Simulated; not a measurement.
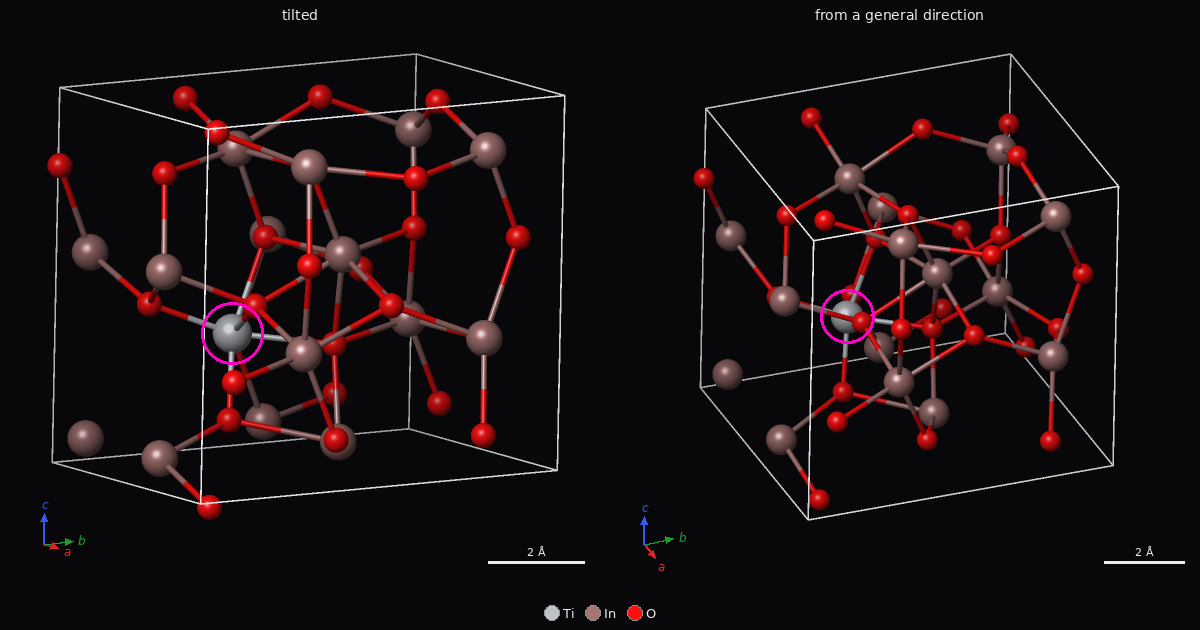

A ball-and-stick picture of a crystal structure, seen slightly off an axis and from a general direction. The frame is the supercell; atoms at its boundary are shown with their periodic copies. The host is In₂O₃, in a cell of 40 sites, and the cell carries a charge of +1. A ring marks the defect's site.

### What kind of defect was put in?

Titanium on an indium site (a substitutional impurity). It is bonded to six O in a distorted octahedral arrangement at about 1.9 to 2.2 Å. Some metal-metal contacts may not be counted.

The atoms were relaxed in the host's cell with DFT PBEsol, scalar-relativistic, plane waves, PAW.

Time and hardware: a run of the PBEsol relaxation behind this took 40 s of wall time on 8 threads of Arm Neoverse V1. Shared machine; development build.
